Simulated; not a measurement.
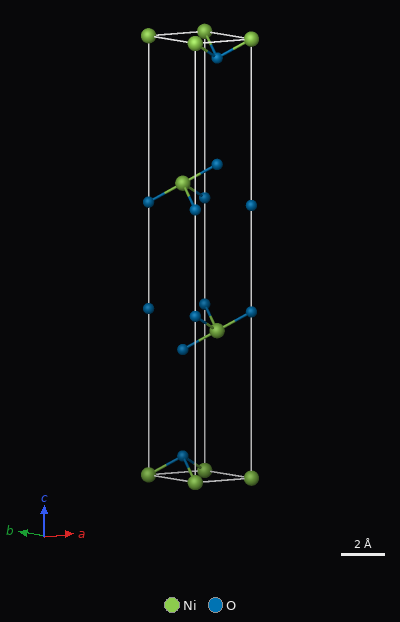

Figure 1. The input geometry of the first run (ball-and-stick view of the cell 3 times as large as that of the calculation, set on its symmetry axes, seen at an oblique angle). An atom can appear more than once, as a periodic image. Near neighbours in the periodic cell (some may lie outside the picture): Ni has 6 O at 1.88 Å; O has 3 Ni at 1.88 Å.

# Mending a single-point calculation on NiO₂

System: NiO₂ (3 atoms in the cell).
Method of the first run: DFT, PBE, plane waves, PAW, no spin polarisation.

The structure derives from a Materials Project entry. The run did not end well. Text and figures count atoms from 1; the logs count them from 0 in places.

Input file, the first run:
```yaml
crystal:
  lattice:
    - [1.4021288975, 0.8095194964, 6.9742947559]
    - [-1.4021288975, 0.8095194964, 6.9742947559]
    - [0.0, -1.6190389928, 6.9742947559]
  atoms:
    - { symbol: Ni, position: [0.0, 0.0, 0.0] }
    - { symbol: O, position: [0.378789, 0.378789, 0.378789] }
    - { symbol: O, position: [0.621211, 0.621211, 0.621211] }
hamiltonian:
  xc: pbe
  pseudopotentials: { kind: paw }
kpoints:
  mp_grid: { grid: [11, 11, 11] }
scf:
  occupations: { method: fermi_dirac, width: 0.05 }
  max_iter: 1
output:
  forces: true
  stress: true
  eigenvalues: true
```

Command:
```bash
dft run input.yaml --threads 2 --pin off --max-ram 5632MiB --backend cpu --events-out ev --progress --plain --runs-dir out
```

Hardware: 2 threads of Arm Neoverse N1, 24 GiB of memory available, shared host.

Output, shortened to warnings, some set-up lines, iterations and results (the first run):
```
Error: did not converge after 1 iterations: dr2 = 2.22e-2 (threshold 1.00e-7), under the density mixer `msr1`, which `scf.mixing.algorithm: auto` chose by the deck's other keys (type `scf.mixing.algorithm: msr1` to keep it); raise `scf.max_iter`, which need not help a stalled SCF, or adjust the mixing (`scf.mixing`) or, under a smearing, its width (`scf.occupations.width`, in either direction: …
Basis set: ecut = 420 eV, 941 PW (Γ), FFT grids on a1−a3, a2−a3, a3, exchange–correlation on 40×40×96 points (8 copies of the dense FFT grid, shifted against one another)
Symmetry: 12 space group operations
k-points: 146 of 1331
Initial density: superposition of atomic densities (neutral atoms: chi_scale 0, normalization atom), corrected by the library's trained network
[...]
SCF iter   1: F=—  HF=-6971.763729 eV  |F-HF|=—  |Δ(HF+E_count)|=         —  Δρ=9.54e-3  dr2=2.22e-2  ethr=1.77e-3  ⟨swp⟩=5.1  Hψ=31395  notcnv=0
preconditioner: auto → none  [insulator: Δε(μ)=1.356 eV  Ē_g=12.104 eV  σ=0.050 eV  W_gap=1.00  n_scr=4 (ndim 8)  ℏωp=25.3 eV  f_vac=0.439  D(μ)=0.00/eV (n_scr^D=0)  ε∞_Penn≈5.4]
[...]
```

What went wrong, and how is the input to be mended?

A setting was made wrong on purpose: too few SCF iterations. The cap is below what the field needs. The run did not converge: “did not converge after 1 iterations: dr2 = 2.22e-2 (threshold 1.00e-7), under the density mixer `msr1`, which `scf.mixing.algorithm: auto` chose by the deck's other keys (type `scf.mixing.algorithm: msr1` to keep it) …” Its last values aren't those of a finished run.

A run of the same system that converges differs from this input as follows (lines with − go, lines with + come):
```diff
-  max_iter: 1
```

Output, shortened to warnings, some set-up lines, iterations and results (the second run):
```
Basis set: ecut = 420 eV, 941 PW (Γ), FFT grids on a1−a3, a2−a3, a3, exchange–correlation on 40×40×96 points (8 copies of the dense FFT grid, shifted against one another)
Symmetry: 12 space group operations
k-points: 146 of 1331
Initial density: superposition of atomic densities (neutral atoms: chi_scale 0, normalization atom), corrected by the library's trained network
[...]
SCF iter   1: F=—  HF=-6971.762943 eV  |F-HF|=—  |Δ(HF+E_count)|=         —  Δρ=9.55e-3  dr2=2.30e-2  ethr=1.77e-3  ⟨swp⟩=6.1  Hψ=14036  notcnv=0
SCF iter   2: F=—  HF=-6971.780770 eV  |F-HF|=—  |Δ(HF+E_count)|=   1.78e-2  Δρ=2.34e-2  dr2=2.03e-1  ethr=7.67e-5  ⟨swp⟩=2.3  Hψ=6191  notcnv=0
SCF iter   3: F=—  HF=-6971.761349 eV  |F-HF|=—  |Δ(HF+E_count)|=   1.94e-2  Δρ=7.51e-3  dr2=1.78e-2  ethr=7.67e-5  ⟨swp⟩=2.8  Hψ=6234  notcnv=0
SCF iter   4: F=—  HF=-6971.759534 eV  |F-HF|=—  |Δ(HF+E_count)|=   1.82e-3  Δρ=1.73e-3  dr2=7.05e-4  ethr=5.94e-5  ⟨swp⟩=2.0  Hψ=4059  notcnv=0
SCF iter   5: F=—  HF=-6971.759520 eV  |F-HF|=—  |Δ(HF+E_count)|=   1.40e-5  Δρ=1.99e-4  dr2=7.77e-6  ethr=2.35e-6  ⟨swp⟩=2.4  Hψ=4190  notcnv=0
SCF iter   6: F=—  HF=-6971.759559 eV  |F-HF|=—  |Δ(HF+E_count)|=   3.91e-5  Δρ=6.13e-5  dr2=1.12e-6  ethr=2.59e-8  ⟨swp⟩=2.3  Hψ=4509  notcnv=0
SCF iter   7: F=-6971.759559 eV  HF=-6971.759559 eV  |F-HF|=1.40e-8  |Δ(HF+E_count)|=   3.19e-8  Δρ=1.13e-5  dr2=3.32e-8  ethr=3.33e-10  ⟨swp⟩=5.6  Hψ=14014  notcnv=0
SCF 1 converged in 7 iterations: F = -6971.759559 eV  dr2 = 3.32e-8
SCF converged after 7 iterations
Free energy (F): -6971.759559 eV
Harris-Foulkes:  -6971.759559 eV  (|F-HF|=1.40e-8)
Internal energy: -6971.759559 eV  (E = F + TS)
E sigma→0 (E₀):  -6971.759559 eV
Entropy (-TS):   -0.000000 eV (-0.000 meV/atom)
Fermi energy:    2.582724 eV
--- Per-component energies (eV) ---
  E_band       = -658.410530
  E_kinetic    = 623.189471
  E_local      = -9968.113656  (includes V_loc(G=0)·N_el)
  E_nonlocal   = 722.022986
  E_hartree    = 4417.800928
  E_xc         = -230.894361
  E_vxc        = -295.698331  (∫ρ·V_xc dr)
  E_paw        = -1934.101580  (= ΣΔE_a)
  E_vpaw       = -575.428451  (= ΣTr[D̂ρ^β])
  E_aug_tail   = 0.004772  (compensation charges beyond the density's cutoff)
  E_ewald      = -601.668119
  E_smearing   = -0.000000  (= −TS)
  E_closure    = -0.000000  (closes the sum)
  Σ components = -6971.759559   (vs F -6971.759559, Δ=0.00e0)
--- Forces (eV/Å), atoms counted from 1 ---
  atom   1  Ni    -0.00000000     0.00000000    -0.00000000
  atom   2  O      0.00000000    -0.00000000    -0.02897615
  atom   3  O      0.00000000     0.00000000     0.02897615
  max |Σ_I F_I| component: 1.15e-31 eV/Å
--- Stress (GPa, compression-positive) ---
        1.393357       0.000000       0.000000
        0.000000       1.393357      -0.000000
        0.000000      -0.000000      -0.213107
  P = ⅓ Tr σ = 0.8579 GPa (8.579 kbar)
```

The two runs side by side:

```csv
quantity,the first run,the second run
outcome,not converged,converged
free energy per atom (eV),–,−2323.9199
gap on the mesh (eV),–,1.32
pressure (GPa),–,0.86
volume per atom (Å³),–,15.83
largest force (eV/Å),–,0.029
SCF iterations,–,7
irreducible k-points,–,146
plane waves at Γ,–,941
wall time (shared host),2.9 s,6.1 s
```
